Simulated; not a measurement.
**VMo$_{12}$S$_{26}$: geometry relaxation (part 2 of 3)**

VMo$_{12}$S$_{26}$ (defect cell, 39 atoms in the cell); DFT PBE, scalar-relativistic, plane waves, PAW, spin-polarised; cutoff 420 eV, 2×2×2 k-mesh, Gaussian smearing of 0.01 eV, collinear spins. The structure derives from a Materials Project entry. It belongs to a series of runs on one base structure; here: V on a Mo site (a), charge +0, atoms relaxed at the host's cell, started again with a moment of 3 μB.

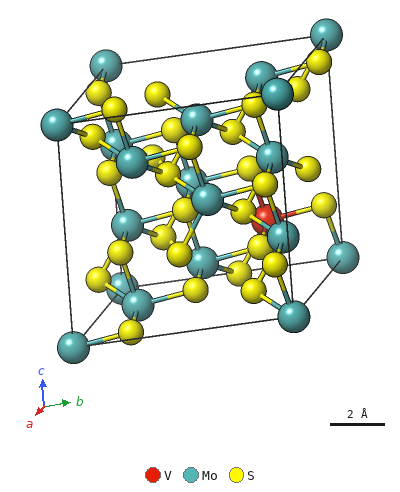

*The geometry at step 2 of the log (ball-and-stick view of the cell of the calculation, seen slightly off an axis).*

**Output, continued**
```
--- Per-component energies (eV) ---
  E_band       = -3076.406883
  E_kinetic    = 8411.248725
  E_local      = -38464.624352  (includes V_loc(G=0)·N_el)
  E_nonlocal   = 2398.836150
  E_hartree    = 15908.887793
  E_xc         = -4862.115522
  E_vxc        = -5193.716438  (∫ρ·V_xc dr)
  E_paw        = -55130.388742  (= ΣΔE_a)
  E_vpaw       = -2045.921592  (= ΣTr[D̂ρ^β])
  E_aug_tail   = 0.000786  (compensation charges beyond the density's cutoff)
  E_ewald      = -14134.637418
  E_smearing   = -0.000000  (= −TS)
  E_closure    = 0.000000  (closes the sum)
  Σ components = -85872.792580   (vs F -85872.792580, Δ=0.00e0)
--- Forces (eV/Å), atoms counted from 1 ---
  atom   1  V     -0.00074692    -0.00443937    -0.00133392
  atom   2  Mo     0.00594352    -0.00526254    -0.00589220
  atom   3  Mo     0.00016015    -0.00643421    -0.00954525
  atom   4  Mo     0.00828368     0.01374238     0.00503692
  atom   5  Mo     0.00151329     0.01210992     0.00695169
  atom   6  Mo    -0.01254851     0.00806621     0.00209422
  atom   7  Mo    -0.01163835    -0.00253748    -0.00870981
  atom   8  Mo     0.00046686    -0.00059335    -0.00006380
  atom   9  Mo     0.00528180    -0.00145303    -0.00102498
  atom  10  Mo    -0.01194924    -0.00345252     0.00620552
  atom  11  Mo    -0.00094116    -0.00871949    -0.00019739
  atom  12  Mo     0.01387147     0.01266209     0.00477547
  atom  13  Mo     0.00559607     0.00336864     0.00678120
  atom  14  S      0.00379141     0.00048840     0.00429608
  atom  15  S     -0.00415469    -0.00063985    -0.01026245
  atom  16  S      0.01030482    -0.00549127    -0.00463368
  atom  17  S     -0.00624133     0.00805409    -0.00418163
  atom  18  S     -0.00218997    -0.00679284    -0.00585775
  atom  19  S      0.00292999     0.00063463    -0.01039621
  atom  20  S      0.00048220    -0.01460833    -0.00827208
  atom  21  S     -0.00656913    -0.00857829    -0.01160171
  atom  22  S     -0.00138010     0.00342847    -0.00943250
  atom  23  S     -0.00009402     0.00403106     0.00666751
  atom  24  S     -0.00515325    -0.00023750    -0.00028811
  atom  25  S      0.00119238     0.00027043    -0.01201411
  atom  26  S     -0.00153842    -0.00231797     0.00613091
  atom  27  S      0.00308057     0.00370557    -0.00186912
  atom  28  S      0.00041736    -0.00004425     0.00686469
  atom  29  S      0.00733388    -0.00154848     0.00272603
  atom  30  S     -0.00613569     0.00759873     0.00897193
  atom  31  S     -0.00736608     0.00000138     0.01101522
  atom  32  S      0.00503671     0.00089279     0.00959200
  atom  33  S      0.00057690    -0.00377980     0.01008963
  atom  34  S     -0.00285303    -0.00586720     0.00375726
  atom  35  S      0.00332387     0.00804793     0.01232922
  atom  36  S      0.00239664     0.00577672    -0.00585805
  atom  37  S      0.00113523    -0.00284865    -0.00342963
  atom  38  S     -0.00307011    -0.00208300     0.01205850
  atom  39  S      0.00146776    -0.00515728    -0.01148246
  max |Σ_I F_I| component: 1.66e-5 eV/Å
--- Band table (eV; the first three rows and the last of 8) ---
  k-point 0 ↑: bands = ["-56.8805", "-53.7142", "-53.6974", "-53.6957", "-53.6956", "-53.6892", "-53.6890", "-53.6818", "-53.6792", "-53.6792", "-53.6731", "-53.6730", "-53.6712", "-30.8464", "-30.6831", "-30.6823", "-27.9868", "-27.9811", "-27.9809", "-27.9757", "-27.9394", "-27.9393", "-27.8621", "-27.8585", "-27.8545", "-27.8545", "-27.8482", "-27.8211", "-27.8199", "-27.8198", "-27.8158", "-27.8156", "-27.8100", "-27.8099", "-27.7997", "-27.7874", "-27.7874", "-27.7834", "-27.7833", "-27.7825",
      "-27.7797", "-27.7762", "-27.7757", "-27.7755", "-27.7341", "-27.7341", "-27.6997", "-27.6987", "-27.6986", "-27.6841", "-27.6482", "-27.6482", "-6.8933", "-5.9409", "-5.9365", "-5.9303", "-5.8985", "-5.8981", "-5.8925", "-5.5801", "-5.2148", "-5.2093", "-5.2017", "-5.1646", "-5.1335", "-5.1269", "-4.9889", "-4.9861", "-4.9838", "-4.9760", "-4.9319", "-4.9296", "-4.8232", "-4.8206", "-4.8178", "-4.8015", "-4.5980", "-4.5960", "1.6041", "1.7696",
      "1.7722", "1.7851", "1.8045", "1.8070", "1.8284", "2.1811", "2.1842", "2.1846", "2.1874", "2.1903", "2.1936", "2.1945", "2.2883", "2.3191", "2.3224", "2.3275", "2.3337", "3.2232", "3.2322", "3.2415", "3.2756", "3.2816", "3.2845", "3.3195", "3.3613", "3.3739", "3.3933", "3.4099", "3.4278", "3.4549", "3.4763", "3.4935", "3.5002", "3.5812", "3.5934", "3.9698", "4.0287", "4.0355", "4.0622", "4.1085",
      "4.1166", "4.3304", "4.3431", "4.3496", "4.3643", "4.5836", "4.5849", "4.6107", "4.6109", "4.9157", "4.9290", "4.9673", "4.9841", "4.9985", "5.0136", "5.3219", "5.3330", "5.3474", "5.3631", "5.3645", "5.3762", "5.3873", "5.3986", "5.4465", "5.4946", "5.4964", "5.4983", "5.5194", "5.7499", "5.7530", "5.9057", "5.9272", "5.9567", "6.0570", "6.0815", "6.1120", "6.3523", "6.3629", "6.3766", "6.4401",
      "6.4534", "6.5049", "6.7560", "6.7648", "6.7786", "6.8686", "6.9508", "6.9612", "7.2728", "9.0455", "9.1298", "9.1416", "9.1661", "9.2503", "9.2685", "9.3055", "9.3217", "9.3265", "9.3283", "9.3455", "9.3523", "9.5113", "9.5299", "9.5348", "9.6219", "9.6244", "9.6332", "9.8645", "9.9040", "9.9378", "9.9582", "9.9621", "9.9701", "9.9875", "10.0401", "10.0514", "10.0788", "10.0918", "10.0979", "10.1253",
      "10.1306", "10.2132", "10.2143", "10.5866", "10.5949", "10.6832", "10.7051", "10.7114", "10.7485"]
  k-point 1 ↑: bands = ["-56.8805", "-53.7105", "-53.7063", "-53.6975", "-53.6926", "-53.6864", "-53.6853", "-53.6810", "-53.6807", "-53.6785", "-53.6755", "-53.6737", "-53.6707", "-30.8464", "-30.6831", "-30.6823", "-27.9993", "-27.9719", "-27.9547", "-27.9504", "-27.9473", "-27.9397", "-27.9163", "-27.8823", "-27.8755", "-27.8502", "-27.8427", "-27.8390", "-27.8266", "-27.8191", "-27.8162", "-27.8033", "-27.8009", "-27.7990", "-27.7973", "-27.7959", "-27.7916", "-27.7871", "-27.7844", "-27.7798",
      "-27.7768", "-27.7568", "-27.7491", "-27.7478", "-27.7316", "-27.7180", "-27.7097", "-27.7041", "-27.6982", "-27.6824", "-27.6696", "-27.6553", "-6.6337", "-6.6036", "-6.1345", "-6.1236", "-5.4826", "-5.4508", "-5.4333", "-5.4086", "-5.3911", "-5.3829", "-5.2752", "-5.2510", "-5.1880", "-5.1562", "-5.0376", "-5.0099", "-4.9826", "-4.9592", "-4.9487", "-4.8953", "-4.8559", "-4.8514", "-4.8342", "-4.8066", "-4.6056", "-4.5876", "1.4423", "1.7679",
      "1.7921", "1.8167", "1.8279", "1.8957", "1.9589", "1.9749", "1.9953", "2.0969", "2.1574", "2.2298", "2.2445", "2.2857", "2.3165", "2.4273", "2.5084", "2.5776", "2.7966", "2.8045", "2.8319", "2.9545", "3.1561", "3.2371", "3.2809", "3.3251", "3.3484", "3.4072", "3.4351", "3.4587", "3.4948", "3.5304", "3.5672", "3.7874", "3.8082", "3.8367", "3.8622", "3.8886", "3.9629", "3.9876", "3.9948", "4.0423",
      "4.1093", "4.1158", "4.1414", "4.1792", "4.2121", "4.3431", "4.4566", "4.5313", "4.5786", "4.7820", "4.8116", "4.8237", "4.8578", "4.9727", "5.2125", "5.2320", "5.2477", "5.2741", "5.3009", "5.3075", "5.3366", "5.3703", "5.4083", "5.4864", "5.5174", "5.6445", "5.6870", "5.8177", "5.8529", "5.8944", "5.9491", "6.0683", "6.1194", "6.1452", "6.1929", "6.2966", "6.3093", "6.3529", "6.4374", "6.4709",
      "6.5215", "6.5550", "6.6142", "6.6479", "6.6625", "6.9517", "7.0412", "7.0506", "7.1722", "8.9262", "9.0343", "9.1517", "9.2319", "9.2598", "9.2726", "9.3147", "9.3451", "9.3762", "9.3847", "9.4080", "9.4976", "9.5401", "9.5816", "9.6000", "9.6102", "9.6447", "9.6672", "9.7236", "9.7293", "9.7430", "9.7563", "9.7833", "9.8334", "9.8592", "9.8781", "9.8887", "9.9380", "10.0209", "10.1759", "10.2480",
      "10.2858", "10.3499", "10.3738", "10.4014", "10.4592", "10.5507", "10.6273", "10.6685", "10.7764"]
  k-point 2 ↑: bands = ["-56.8805", "-53.7105", "-53.7063", "-53.6974", "-53.6926", "-53.6864", "-53.6854", "-53.6809", "-53.6807", "-53.6786", "-53.6753", "-53.6738", "-53.6706", "-30.8464", "-30.6831", "-30.6823", "-27.9993", "-27.9718", "-27.9548", "-27.9504", "-27.9472", "-27.9397", "-27.9164", "-27.8824", "-27.8754", "-27.8502", "-27.8428", "-27.8390", "-27.8266", "-27.8191", "-27.8160", "-27.8034", "-27.8009", "-27.7990", "-27.7974", "-27.7957", "-27.7916", "-27.7872", "-27.7845", "-27.7797",
      "-27.7767", "-27.7567", "-27.7491", "-27.7479", "-27.7318", "-27.7180", "-27.7098", "-27.7040", "-27.6983", "-27.6825", "-27.6694", "-27.6553", "-6.6336", "-6.6037", "-6.1344", "-6.1236", "-5.4825", "-5.4509", "-5.4331", "-5.4091", "-5.3911", "-5.3827", "-5.2752", "-5.2508", "-5.1882", "-5.1559", "-5.0377", "-5.0102", "-4.9829", "-4.9587", "-4.9485", "-4.8956", "-4.8562", "-4.8512", "-4.8340", "-4.8067", "-4.6058", "-4.5873", "1.4424", "1.7680",
      "1.7914", "1.8169", "1.8280", "1.8960", "1.9588", "1.9747", "1.9956", "2.0968", "2.1574", "2.2298", "2.2442", "2.2857", "2.3166", "2.4270", "2.5085", "2.5775", "2.7969", "2.8045", "2.8318", "2.9543", "3.1560", "3.2372", "3.2810", "3.3251", "3.3484", "3.4069", "3.4354", "3.4587", "3.4947", "3.5301", "3.5676", "3.7878", "3.8082", "3.8366", "3.8630", "3.8885", "3.9624", "3.9876", "3.9946", "4.0416",
      "4.1088", "4.1162", "4.1411", "4.1803", "4.2123", "4.3427", "4.4566", "4.5309", "4.5788", "4.7819", "4.8111", "4.8238", "4.8581", "4.9727", "5.2120", "5.2327", "5.2475", "5.2747", "5.3010", "5.3083", "5.3370", "5.3696", "5.4086", "5.4860", "5.5174", "5.6443", "5.6871", "5.8181", "5.8525", "5.8941", "5.9493", "6.0682", "6.1193", "6.1453", "6.1929", "6.2962", "6.3093", "6.3529", "6.4370", "6.4709",
      "6.5219", "6.5550", "6.6143", "6.6478", "6.6631", "6.9516", "7.0412", "7.0505", "7.1720", "8.9261", "9.0344", "9.1516", "9.2318", "9.2598", "9.2730", "9.3151", "9.3450", "9.3760", "9.3843", "9.4082", "9.4972", "9.5399", "9.5820", "9.5998", "9.6105", "9.6447", "9.6671", "9.7230", "9.7297", "9.7433", "9.7562", "9.7834", "9.8325", "9.8597", "9.8784", "9.8888", "9.9380", "10.0211", "10.1759", "10.2484",
      "10.2856", "10.3500", "10.3738", "10.4015", "10.4591", "10.5505", "10.6269", "10.6683", "10.7761"]
  k-point 3 ↓: bands = ["-56.5888", "-53.6954", "-53.6914", "-53.6820", "-53.6764", "-53.6730", "-53.6714", "-53.6504", "-53.6468", "-53.6449", "-53.6392", "-53.6381", "-53.6344", "-30.4598", "-30.4594", "-30.4260", "-27.9820", "-27.9552", "-27.9369", "-27.9317", "-27.9292", "-27.9176", "-27.8944", "-27.8604", "-27.8516", "-27.8219", "-27.8138", "-27.8098", "-27.7949", "-27.7855", "-27.7834", "-27.7790", "-27.7750", "-27.7725", "-27.7554", "-27.7514", "-27.7507", "-27.7463", "-27.7376", "-27.7354",
      "-27.7345", "-27.7325", "-27.7276", "-27.7245", "-27.7033", "-27.7016", "-27.6855", "-27.6834", "-27.6795", "-27.6582", "-27.6482", "-27.6378", "-6.6296", "-6.5976", "-6.1293", "-6.1188", "-5.4780", "-5.4459", "-5.4287", "-5.4037", "-5.3870", "-5.3790", "-5.2701", "-5.2465", "-5.1837", "-5.1521", "-5.0337", "-5.0056", "-4.9779", "-4.9549", "-4.9444", "-4.8908", "-4.8522", "-4.8475", "-4.8292", "-4.8026", "-4.6017", "-4.5819", "1.4536", "1.7780",
      "1.8024", "1.8327", "1.8439", "1.9091", "1.9643", "1.9949", "2.0031", "2.1120", "2.1706", "2.2451", "2.2613", "2.3069", "2.3380", "2.4355", "2.5137", "2.5855", "2.8035", "2.8124", "2.8393", "2.9620", "3.1786", "3.2547", "3.2984", "3.3431", "3.3671", "3.4237", "3.4503", "3.4727", "3.5133", "3.5523", "3.5863", "3.7962", "3.8167", "3.8518", "3.8751", "3.9011", "3.9731", "3.9973", "4.0078", "4.0515",
      "4.1195", "4.1345", "4.1537", "4.1890", "4.2225", "4.3584", "4.4671", "4.5427", "4.5893", "4.8064", "4.8273", "4.8350", "4.8797", "4.9967", "5.2209", "5.2445", "5.2611", "5.2895", "5.3181", "5.3242", "5.3481", "5.3900", "5.4247", "5.5010", "5.5299", "5.6688", "5.7129", "5.8266", "5.8702", "5.9162", "5.9710", "6.0802", "6.1338", "6.1633", "6.1991", "6.3215", "6.3250", "6.3869", "6.4631", "6.4908",
      "6.5487", "6.5863", "6.6553", "6.6978", "6.7275", "7.0044", "7.1008", "7.1197", "7.3395", "9.0854", "9.1046", "9.1974", "9.2879", "9.3026", "9.3377", "9.3752", "9.3896", "9.4135", "9.4274", "9.4413", "9.5518", "9.5842", "9.6193", "9.6299", "9.6683", "9.6860", "9.7245", "9.7485", "9.7607", "9.7815", "9.7874", "9.8221", "9.8590", "9.8905", "9.9008", "9.9166", "9.9672", "10.0507", "10.1958", "10.2700",
      "10.3024", "10.3671", "10.3975", "10.4159", "10.4856", "10.5735", "10.6439", "10.6784", "10.7916"]
```

Run time: the PBE relaxation behind this (39 atoms in its input) needed 2 min of wall time on 4 threads of Intel Xeon Platinum 8488C (Sapphire Rapids), with a peak memory of 3.9 GiB. Launch command: `dft run input.yaml --threads 4 --pin off --max-ram 10240MiB --backend cpu --events-out ev --progress --plain --runs-dir out`. The machine was shared with other jobs. The program was a development build.
